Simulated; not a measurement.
## Geometry relaxation of LiLa$_{2}$HO$_{3}$ (part 1 of 2)

The run: geometry relaxation of LiLa$_{2}$HO$_{3}$ (28 atoms in the cell). Method and program: DFT PBEsol, scalar-relativistic, plane waves, PAW, no spin polarisation.

The structure derives from a Materials Project entry. It belongs to a series of runs on one base structure; here: the perfect supercell shaken and relaxed. Figures and captions count atoms from 1; the log counts them from 0 in places.

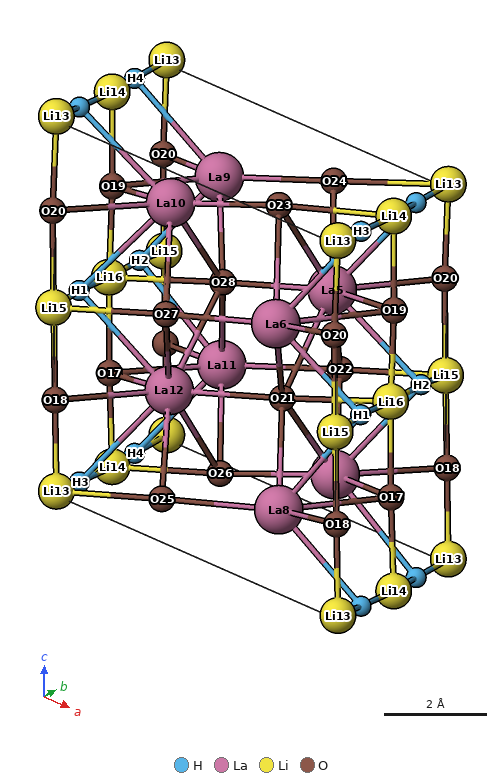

The structure as given in the input (ball-and-stick view of the cell of the calculation, seen slightly off an axis; atoms are numbered from 1 in the order of the input).

**Summary**

- outcome: converged
- space group (tolerance 0.01 Å): P1 (1) → P-1 (2)
- electrons treated: 176
- free energy: −56937.6492 eV
- Fermi energy: 11.871 eV
- gap on the k-point mesh: 2.78 eV
- final volume: 337.91 Å³
- largest force (length of the vector) at the end: 0.020 eV/Å
- final cell: a = 6.889 Å, b = 7.070 Å, c = 7.478 Å, α = 90.00°, β = 105.75°, γ = 104.87°
- hardware: 8 threads of Arm Neoverse V1, 24 GiB of memory available, shared host
- wall time: 22 s (CPU time 2.8 min)
- peak memory: 1.1 GiB

**Input file**
```yaml
crystal:
  lattice:
    - [1.7675757094, 1.8695458635, 6.3910379092]
    - [-7.0703028376, 0.0, 0.0]
    - [0.0, -7.4781834541, 0.0]
  atoms:
    - { symbol: H, position: [-0.0073572179, 0.2463112718, 0.5051920267] }
    - { symbol: H, position: [0.0062717055, 0.7574514229, 0.5130759225] }
    - { symbol: H, position: [-0.0032962445, 0.2392885864, -0.0032631047] }
    - { symbol: H, position: [-0.0051543602, 0.7428516224, -0.0031609081] }
    - { symbol: La, position: [0.7212888695, 0.6803487805, 0.6832715914] }
    - { symbol: La, position: [0.7184792849, 0.1765762076, 0.6675545543] }
    - { symbol: La, position: [0.7299032398, 0.6845370459, 0.1922686613] }
    - { symbol: La, position: [0.7292721557, 0.1757271041, 0.1751041776] }
    - { symbol: La, position: [0.2669258893, 0.8165720547, 0.8138165217] }
    - { symbol: La, position: [0.2864191758, 0.3255397615, 0.8243107466] }
    - { symbol: La, position: [0.2773780929, 0.8118717337, 0.3162517204] }
    - { symbol: La, position: [0.2786391584, 0.3321867318, 0.3203594359] }
    - { symbol: Li, position: [0.0065954698, 0.0044336582, 0.0105250518] }
    - { symbol: Li, position: [0.0082140293, 0.5056577009, 0.0010986077] }
    - { symbol: Li, position: [-0.0050515675, 0.0095659948, 0.4960143116] }
    - { symbol: Li, position: [-0.0009726295, 0.5012914721, 0.5041591762] }
    - { symbol: O, position: [-0.001697713, 0.5062056526, 0.2476950841] }
    - { symbol: O, position: [0.0008875165, 0.0065496161, 0.2518554996] }
    - { symbol: O, position: [0.0093743163, 0.5055199744, 0.7499200643] }
    - { symbol: O, position: [-0.0053584692, 0.0011138886, 0.7558056024] }
    - { symbol: O, position: [0.6503000042, 0.4093905399, 0.4111048088] }
    - { symbol: O, position: [0.6552047634, 0.9200885107, 0.4130786916] }
    - { symbol: O, position: [0.6384810105, 0.4100801156, 0.9216922803] }
    - { symbol: O, position: [0.636145489, 0.9108070791, 0.9105284602] }
    - { symbol: O, position: [0.3494528436, 0.0843357124, 0.0917768745] }
    - { symbol: O, position: [0.3572446914, 0.5918798589, 0.0858072787] }
    - { symbol: O, position: [0.3590616557, 0.0966498167, 0.5858466272] }
    - { symbol: O, position: [0.3657988355, 0.5943652652, 0.5984932334] }
basis:
  ecutwfc: 420
  xc_grid: 2
kpoints:
  mp_grid: { grid: [2, 2, 2], shift: [0.5, 0.5, 0.5] }
hamiltonian:
  xc: pbesol
scf:
  occupations: { method: gaussian, width: 0.02 }
output:
  forces: true
  stress: false
  eigenvalues: true
relax:
  adjacent_minimum: "off"
  f_tol: 0.03
  max_steps: 25
```

Run as:
```bash
dft run input.yaml --threads 8 --pin off --max-ram 14336MiB --backend cpu --events-out ev --progress --plain --runs-dir out
```

**Log**
```
Engine: dft, aarch64-unknown-linux-gnu
Pseudopotentials: kind: paw
Pseudopotential: H, paw, valence charge 1, recommended cutoff 420 eV (normal), H.paw
Pseudopotential: La, paw, valence charge 11, recommended cutoff 420 eV (normal), La.paw
Pseudopotential: Li, paw, valence charge 3, recommended cutoff 420 eV (normal), Li.paw
Pseudopotential: O, paw, valence charge 6, recommended cutoff 420 eV (normal), O.paw
Functional definition: PBEsol
  exchange = pbesol_x
  correlation = pbesol_c
Crystal: 28 atoms, lattice volume = 337.913 Å³
Basis set: ecut = 420 eV, 6607 PW (Γ), exchange–correlation on 96×96×100 points (8 copies of the dense FFT grid, shifted against one another)
Bands: 116, of which v1, the nominal top of the filled ones, is band 88 counted from 1 (87 counted from 0)
Symmetry: 1 space group operations
Space group: P1 (ITA 1), of the structure as read, at distance tolerance 7.0e-5 Å
k-points: 4 of 8 (time reversal used)
Non-local potential: H, projectors of the file, l = 0: 2, l = 1: 1
Non-local potential: La, projectors of the file, l = 0: 3, l = 1: 2, l = 2: 2, l = 3: 3
Non-local potential: Li, projectors of the file, l = 0: 3, l = 1: 2, l = 2: 1
Non-local potential: O, projectors of the file, l = 0: 2, l = 1: 2, l = 2: 1
PAW form: soft (Blöchl's): semilocal exchange-correlation on the pseudo side does not see the compensation charge
PAW frozen core: La, regenerated for the run's functional, and the local potential with it (the file was generated under x = pbe(κ = 0.804, μ = 0.2195149727645171), c = pbe(β = 0.06672455060314922))
PAW frozen core: O, regenerated for the run's functional, and the local potential with it (the file was generated under x = pbe(κ = 0.804, μ = 0.2195149727645171), c = pbe(β = 0.06672455060314922))
PAW one-centre angular grid: H, 110 points (default); XC on 64 Gauss nodes
PAW one-centre angular grid: La, 590 points (default); XC on 64 Gauss nodes
PAW one-centre angular grid: Li, 110 points (default); XC on 64 Gauss nodes
PAW one-centre angular grid: O, 110 points (default); XC on 64 Gauss nodes
Initial density: superposition of atomic densities (neutral atoms: chi_scale 0, normalization atom), corrected by the library's trained network
Initial wavefunctions: pseudopotential atomic-orbital guess
Functional: x = pbesol(κ = 0.804, μ = 0.12345679012345678), c = pbesol(β = 0.046)
SCF iter   1: F=—  HF=-56937.209671 eV  |F-HF|=—  |Δ(HF+E_count)|=         —  Δρ=1.63e-2  dr2=7.63e-1  ethr=1.77e-3  ⟨swp⟩=6.0  Hψ=1634  notcnv=0  defer=56
preconditioner: auto → Resta (q_TF=auto, 2.447 Å⁻¹)  ε∞=5.2  [insulator: Δε(μ)=2.427 eV  Ē_g=12.176 eV  σ=0.020 eV  W_gap=1.00  n_scr=86 (ndim 8)  ℏωp=24.9 eV  f_vac=0.000  D(μ)=0.00/eV (n_scr^D=0)  ε∞_Penn≈5.2]
SCF iter   2: F=—  HF=-56937.062557 eV  |F-HF|=—  |Δ(HF+E_count)|=   1.47e-1  Δρ=5.89e-3  dr2=8.82e-2  ethr=4.34e-4  ⟨swp⟩=3.0  Hψ=864  notcnv=0  defer=94
SCF iter   3: F=—  HF=-56937.045138 eV  |F-HF|=—  |Δ(HF+E_count)|=   1.74e-2  Δρ=1.97e-3  dr2=9.00e-3  ethr=5.01e-5  ⟨swp⟩=3.5  Hψ=568  notcnv=0  defer=94
SCF iter   4: F=—  HF=-56937.044730 eV  |F-HF|=—  |Δ(HF+E_count)|=   4.08e-4  Δρ=6.18e-4  dr2=1.06e-3  ethr=5.12e-6  ⟨swp⟩=3.0  Hψ=840  notcnv=0  defer=94
SCF iter   5: F=—  HF=-56937.044598 eV  |F-HF|=—  |Δ(HF+E_count)|=   1.32e-4  Δρ=1.97e-4  dr2=9.74e-5  ethr=6.05e-7  ⟨swp⟩=2.0  Hψ=645  notcnv=0  defer=94
SCF iter   6: F=-56937.044613 eV  HF=-56937.044613 eV  |F-HF|=2.01e-7  |Δ(HF+E_count)|=   1.48e-5  Δρ=4.49e-5  dr2=5.93e-6  ethr=1.28e-8  ⟨swp⟩=21.0  Hψ=3073  notcnv=0
SCF 1 converged in 6 iterations: F = -56937.044613 eV  dr2 = 5.93e-6
  greatest PAW one-centre occupation: 1.000 electrons in one spin orbital (limit 2), on the Li atom at site 12 (counted from 0), in its partial waves of l = 0
relax step   1: F+E_penalty+E_count = -56937.04461307 eV  Δ(F+E_penalty+E_count) = +0.000e0 eV  max|allowed force component| = 1.383e0 eV/Å  Δτ_max = 0.0000 Å  (6 SCF iters, dr2 threshold 2.25e-5 eV, accepted)
Initial density: handed on by an earlier stage of this run
Initial wavefunctions: those handed on with the density
iter 1 solved again at ethr=8.64e-4 eV; its pass at ethr=3.10e-3 eV (dr2=1.52e0 eV) is discarded
SCF iter   1: F=—  HF=-56937.387390 eV  |F-HF|=—  |Δ(HF+E_count)|=         —  Δρ=1.71e-2  dr2=1.54e0  ethr=8.64e-4  ⟨swp⟩=1.0  Hψ=2257  notcnv=0  defer=50
preconditioner: auto → Resta (q_TF=auto, 2.447 Å⁻¹)  ε∞=5.1  [insulator: Δε(μ)=2.893 eV  Ē_g=12.255 eV  σ=0.020 eV  W_gap=1.00  n_scr=86 (ndim 8)  ℏωp=24.9 eV  f_vac=0.000  D(μ)=0.00/eV (n_scr^D=0)  ε∞_Penn≈5.1]
SCF iter   2: F=—  HF=-56937.070655 eV  |F-HF|=—  |Δ(HF+E_count)|=   3.17e-1  Δρ=8.19e-3  dr2=2.62e-1  ethr=8.64e-4  ⟨swp⟩=3.0  Hψ=584  notcnv=0  defer=50
SCF iter   3: F=—  HF=-56937.006289 eV  |F-HF|=—  |Δ(HF+E_count)|=   6.44e-2  Δρ=3.91e-3  dr2=7.72e-2  ethr=1.49e-4  ⟨swp⟩=3.0  Hψ=853  notcnv=0  defer=88
SCF iter   4: F=—  HF=-56936.988058 eV  |F-HF|=—  |Δ(HF+E_count)|=   1.82e-2  Δρ=8.94e-4  dr2=2.30e-3  ethr=4.38e-5  ⟨swp⟩=3.8  Hψ=661  notcnv=0  defer=88
SCF iter   5: F=—  HF=-56936.987745 eV  |F-HF|=—  |Δ(HF+E_count)|=   3.13e-4  Δρ=5.42e-4  dr2=8.99e-4  ethr=1.30e-6  ⟨swp⟩=2.0  Hψ=808  notcnv=0  defer=88
SCF iter   6: F=—  HF=-56936.987570 eV  |F-HF|=—  |Δ(HF+E_count)|=   1.75e-4  Δρ=1.14e-4  dr2=3.01e-5  ethr=5.11e-7  ⟨swp⟩=2.0  Hψ=676  notcnv=0  defer=88
SCF iter   7: F=-56936.987563 eV  HF=-56936.987581 eV  |F-HF|=1.84e-5  |Δ(HF+E_count)|=   1.12e-5  Δρ=8.60e-5  dr2=2.20e-5  ethr=1.71e-8  ⟨swp⟩=20.0  Hψ=3033  notcnv=0
SCF 2 converged in 7 iterations: F = -56936.987563 eV  dr2 = 2.20e-5
relax step   2: F+E_penalty+E_count = -56936.98756279 eV  Δ(F+E_penalty+E_count) = +5.705e-2 eV  max|allowed force component| = 2.380e0 eV/Å  Δτ_max = 0.1949 Å  (7 SCF iters, dr2 threshold 1.00e-4 eV, rejected (line search))
iter 1 solved again at ethr=4.10e-4 eV; its pass at ethr=3.10e-3 eV (dr2=7.22e-1 eV) is discarded
SCF iter   1: F=—  HF=-56937.799031 eV  |F-HF|=—  |Δ(HF+E_count)|=         —  Δρ=1.17e-2  dr2=7.29e-1  ethr=4.10e-4  ⟨swp⟩=1.5  Hψ=1537  notcnv=0  defer=85
preconditioner: auto → Resta (q_TF=auto, 2.447 Å⁻¹)  ε∞=5.1  [insulator: Δε(μ)=2.634 eV  Ē_g=12.298 eV  σ=0.020 eV  W_gap=1.00  n_scr=86 (ndim 8)  ℏωp=24.9 eV  f_vac=0.000  D(μ)=0.00/eV (n_scr^D=0)  ε∞_Penn≈5.1]
SCF iter   2: F=—  HF=-56937.649214 eV  |F-HF|=—  |Δ(HF+E_count)|=   1.50e-1  Δρ=5.47e-3  dr2=1.22e-1  ethr=4.10e-4  ⟨swp⟩=3.8  Hψ=583  notcnv=0  defer=85
SCF iter   3: F=—  HF=-56937.618536 eV  |F-HF|=—  |Δ(HF+E_count)|=   3.07e-2  Δρ=2.64e-3  dr2=3.53e-2  ethr=6.91e-5  ⟨swp⟩=4.8  Hψ=690  notcnv=0  defer=85
SCF iter   4: F=—  HF=-56937.610159 eV  |F-HF|=—  |Δ(HF+E_count)|=   8.38e-3  Δρ=5.74e-4  dr2=9.85e-4  ethr=2.01e-5  ⟨swp⟩=4.2  Hψ=677  notcnv=0  defer=85
SCF iter   5: F=—  HF=-56937.610053 eV  |F-HF|=—  |Δ(HF+E_count)|=   1.06e-4  Δρ=4.40e-4  dr2=5.65e-4  ethr=5.60e-7  ⟨swp⟩=2.0  Hψ=715  notcnv=0  defer=85
SCF iter   6: F=—  HF=-56937.609928 eV  |F-HF|=—  |Δ(HF+E_count)|=   1.25e-4  Δρ=7.38e-5  dr2=1.16e-5  ethr=3.21e-7  ⟨swp⟩=2.0  Hψ=670  notcnv=0  defer=85
SCF iter   7: F=—  HF=-56937.610192 eV  |F-HF|=—  |Δ(HF+E_count)|=   2.65e-4  Δρ=2.18e-5  dr2=1.60e-6  ethr=6.61e-9  ⟨swp⟩=2.0  Hψ=793  notcnv=0  defer=85
SCF iter   8: F=—  HF=-56937.610193 eV  |F-HF|=—  |Δ(HF+E_count)|=   2.07e-7  Δρ=2.10e-5  dr2=1.25e-6  ethr=9.10e-10  ⟨swp⟩=2.0  Hψ=683  notcnv=0  defer=85
SCF iter   9: F=-56937.610192 eV  HF=-56937.610192 eV  |F-HF|=8.04e-9  |Δ(HF+E_count)|=   2.44e-7  Δρ=3.11e-6  dr2=2.77e-8  ethr=5.68e-11  ⟨swp⟩=18.0  Hψ=3543  notcnv=0
SCF 3 converged in 9 iterations: F = -56937.610192 eV  dr2 = 2.77e-8
relax step   3: F+E_penalty+E_count = -56937.61019234 eV  Δ(F+E_penalty+E_count) = -5.656e-1 eV  max|allowed force component| = 2.294e-1 eV/Å  Δτ_max = 0.0975 Å  (9 SCF iters, accepted)
SCF iter   1: F=—  HF=-56937.665297 eV  |F-HF|=—  |Δ(HF+E_count)|=         —  Δρ=4.02e-3  dr2=5.69e-2  ethr=1.11e-3  ⟨swp⟩=4.0  Hψ=772  notcnv=0  defer=85
preconditioner: auto → Resta (q_TF=auto, 2.447 Å⁻¹)  ε∞=5.1  [insulator: Δε(μ)=2.788 eV  Ē_g=12.283 eV  σ=0.020 eV  W_gap=1.00  n_scr=86 (ndim 8)  ℏωp=24.9 eV  f_vac=0.000  D(μ)=0.00/eV (n_scr^D=0)  ε∞_Penn≈5.1]
SCF iter   2: F=—  HF=-56937.654050 eV  |F-HF|=—  |Δ(HF+E_count)|=   1.12e-2  Δρ=2.20e-3  dr2=1.70e-2  ethr=3.23e-5  ⟨swp⟩=3.0  Hψ=716  notcnv=0  defer=85
SCF iter   3: F=—  HF=-56937.650367 eV  |F-HF|=—  |Δ(HF+E_count)|=   3.68e-3  Δρ=1.46e-3  dr2=6.61e-3  ethr=9.68e-6  ⟨swp⟩=2.2  Hψ=567  notcnv=0  defer=85
SCF iter   4: F=—  HF=-56937.649005 eV  |F-HF|=—  |Δ(HF+E_count)|=   1.36e-3  Δρ=1.94e-4  dr2=1.29e-4  ethr=3.76e-6  ⟨swp⟩=2.0  Hψ=539  notcnv=0  defer=85
SCF iter   5: F=—  HF=-56937.649204 eV  |F-HF|=—  |Δ(HF+E_count)|=   1.99e-4  Δρ=8.51e-5  dr2=2.13e-5  ethr=7.34e-8  ⟨swp⟩=2.0  Hψ=705  notcnv=0  defer=85
SCF iter   6: F=—  HF=-56937.649203 eV  |F-HF|=—  |Δ(HF+E_count)|=   1.26e-6  Δρ=4.12e-5  dr2=4.75e-6  ethr=1.21e-8  ⟨swp⟩=2.0  Hψ=728  notcnv=0  defer=85
SCF iter   7: F=-56937.649202 eV  HF=-56937.649203 eV  |F-HF|=6.99e-8  |Δ(HF+E_count)|=   3.56e-7  Δρ=1.04e-5  dr2=3.25e-7  ethr=1.87e-9  ⟨swp⟩=16.8  Hψ=2521  notcnv=0
SCF 4 converged in 7 iterations: F = -56937.649202 eV  dr2 = 3.25e-7
  greatest PAW one-centre occupation: 1.000 electrons in one spin orbital (limit 2), on the Li atom at site 13 (counted from 0), in its partial waves of l = 0
relax step   4: F+E_penalty+E_count = -56937.64920247 eV  Δ(F+E_penalty+E_count) = -3.901e-2 eV  max|allowed force component| = 1.919e-2 eV/Å  Δτ_max = 0.0632 Å  (7 SCF iters, dr2 threshold 3.29e-6 eV, accepted)
iter 1 solved again at ethr=1.88e-10 eV; its pass at ethr=3.10e-3 eV (dr2=3.30e-7 eV) is discarded
SCF iter   1: F=—  HF=-56937.649216 eV  |F-HF|=—  |Δ(HF+E_count)|=         —  Δρ=1.07e-5  dr2=3.32e-7  ethr=1.88e-10  ⟨swp⟩=1.0  Hψ=1104  notcnv=0
preconditioner: auto → Resta (q_TF=auto, 2.447 Å⁻¹)  ε∞=5.1  [insulator: Δε(μ)=2.780 eV  Ē_g=12.279 eV  σ=0.020 eV  W_gap=1.00  n_scr=86 (ndim 8)  ℏωp=24.9 eV  f_vac=0.000  D(μ)=0.00/eV (n_scr^D=0)  ε∞_Penn≈5.1]
SCF iter   2: F=—  HF=-56937.649203 eV  |F-HF|=—  |Δ(HF+E_count)|=   1.36e-5  Δρ=5.71e-6  dr2=1.10e-7  ethr=1.88e-10  ⟨swp⟩=2.0  Hψ=731  notcnv=0
SCF iter   3: F=-56937.649203 eV  HF=-56937.649203 eV  |F-HF|=5.94e-9  |Δ(HF+E_count)|=   1.75e-8  Δρ=3.34e-6  dr2=4.04e-8  ethr=5.68e-11  ⟨swp⟩=3.0  Hψ=1184  notcnv=0
SCF 5 converged in 3 iterations: F = -56937.649203 eV  dr2 = 4.04e-8
relax step   5: F+E_penalty+E_count = -56937.64920257 eV  Δ(F+E_penalty+E_count) = -1.047e-7 eV  max|allowed force component| = 1.921e-2 eV/Å  Δτ_max = 0.0000 Å  (3 SCF iters, accepted)
```

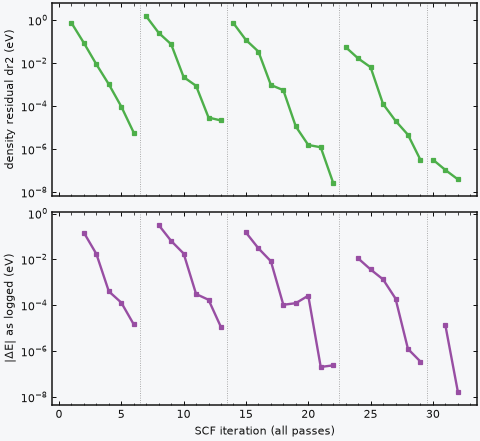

Convergence of the self-consistent field: density residual dr2 and size of the energy change against the SCF iteration. The dotted lines part the SCF passes of the relaxation: geometry steps, rejected trials and re-solves on a re-selected basis. The 5 passes take 3 to 9 iterations each, 32 in all.

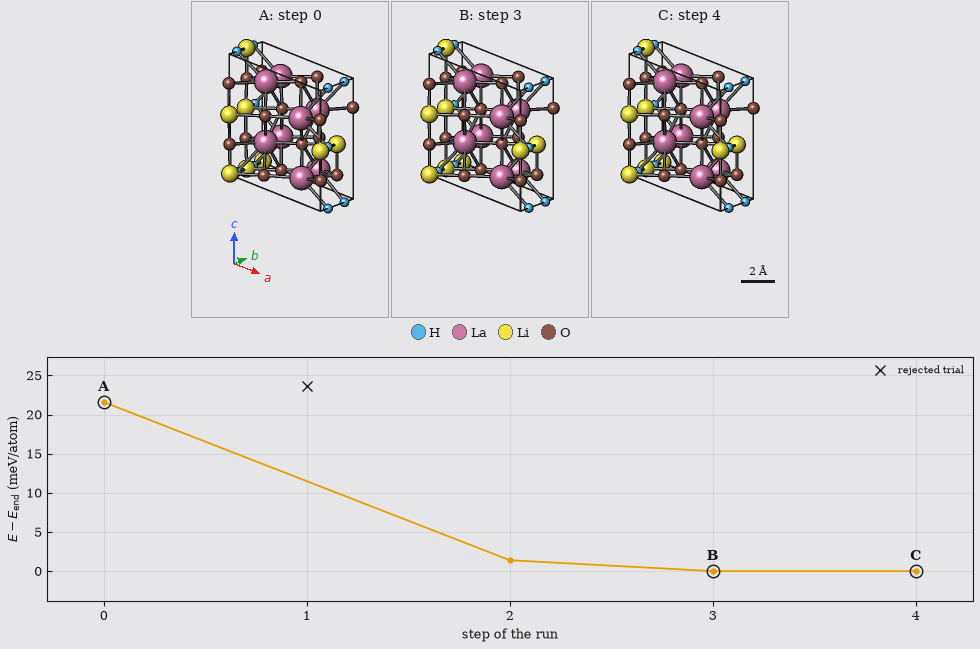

Frames of the relaxation (ball-and-stick view of the cell of the calculation, seen slightly off an axis) above the curves, on which the letters mark them (the first geometry is step 0 here and step 1 in the log).

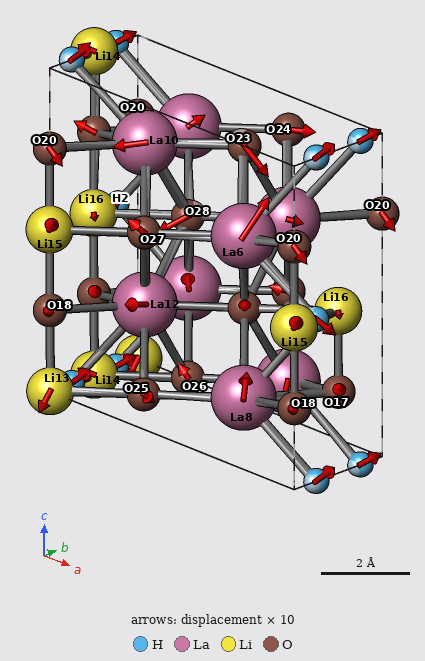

Start (faint) and end (solid) with the displacements as red arrows, magnified 10 times (ball-and-stick view of the cell of the calculation, seen slightly off an axis). Over 4 geometry steps the energy falls by 21.6 meV per atom. Largest force component: 1.4 eV/Å at the start, 0.019 eV/Å at the end. The line search rejected the trial step at point 1 (counted from 0) and went back. The largest move is that of La6, 0.12 Å. Largest moves by element: La 0.12 Å, O 0.10 Å, H 0.09 Å, Li 0.08 Å. The lattice vectors keep their values. Among the contacts that change: La6–O23 2.771 → 2.626 Å, La10–O23 2.251 → 2.394 Å, H2–La9 2.425 → 2.552 Å, La6–O22 2.499 → 2.620 Å. Among the angles that change: H3–Li13–H4 173.0° → 179.5°, Li13–H4–Li14 174.1° → 179.7°, H1–Li15–H2 173.9° → 179.5°. The space group (tolerance 0.01 Å) goes from P1 (No. 1) to P-1 (No. 2). (Atoms are counted from 1 in the order of the input.)

```
SCF converged after 3 iterations
Free energy (F): -56937.649203 eV
Harris-Foulkes:  -56937.649203 eV  (|F-HF|=5.94e-9)
Internal energy: -56937.649203 eV  (E = F + TS)
E sigma→0 (E₀):  -56937.649203 eV
Fermi energy:    11.870992 eV
--- Per-component energies (eV) ---
  E_band       = -182.611235
  E_kinetic    = 3798.993028
  E_local      = -5833.847649  (includes V_loc(G=0)·N_el)
  E_nonlocal   = 1235.550089
  E_hartree    = 2023.581485
  E_xc         = -2079.685076
  E_vxc        = -2428.668789  (∫ρ·V_xc dr)
  E_paw        = -44541.197954  (= ΣΔE_a)
  E_vpaw       = -1001.823179  (= ΣTr[D̂ρ^β])
  E_aug_tail   = 0.024160  (compensation charges beyond the density's cutoff)
  E_ewald      = -11542.846816
  E_core_change = 1.779531  (= ΣΔE_core)
  E_smearing   = -0.000000  (= −TS)
  E_closure    = 0.000000  (closes the sum)
  Σ components = -56937.649203   (vs F -56937.649203, Δ=0.00e0)
--- Forces (eV/Å), atoms counted from 1 ---
  atom   1  H     -0.00090678    -0.00199348     0.00839986
  atom   2  H      0.00054761    -0.00247542    -0.00819812
  atom   3  H      0.00213721    -0.00030752    -0.00016832
  atom   4  H     -0.00100280     0.00531416    -0.00203004
  atom   5  La     0.00086886     0.00047144     0.01688679
  atom   6  La    -0.00865217     0.00209726     0.01450839
  atom   7  La     0.00391253    -0.00029310     0.00769257
  atom   8  La    -0.01057207    -0.00696890     0.00115398
  atom   9  La     0.00182031     0.00013873    -0.00272873
  atom  10  La     0.01035422     0.00163516    -0.00859974
  atom  11  La     0.00027558    -0.01161557    -0.00800893
  atom  12  La     0.00833660    -0.00363273    -0.00006732
  atom  13  Li    -0.00030660    -0.00116301    -0.00680690
  atom  14  Li    -0.00137495     0.00597786    -0.00471758
  atom  15  Li     0.00007639    -0.00980550     0.00680877
  atom  16  Li     0.00108866     0.00061719     0.00074321
  atom  17  O      0.00557467    -0.00503711     0.00203959
  atom  18  O      0.00853180     0.00766466     0.00767325
  atom  19  O      0.00073973     0.00846337    -0.01036364
  atom  20  O      0.00030717    -0.00296618     0.01438449
  atom  21  O     -0.00442940     0.00446428    -0.00327578
  atom  22  O      0.00766549     0.01214484     0.01063733
  atom  23  O      0.00459198     0.00978561     0.00916393
  atom  24  O     -0.00569864     0.00259006     0.00044015
  atom  25  O     -0.00601211    -0.00701327    -0.00074136
  atom  26  O     -0.00727975     0.00096361    -0.01203566
  atom  27  O      0.00295247    -0.00611985    -0.01920650
  atom  28  O     -0.01355588    -0.00295058    -0.01358966
  max |Σ_I F_I| component: 1.40e-5 eV/Å
--- Band table (eV) ---
```
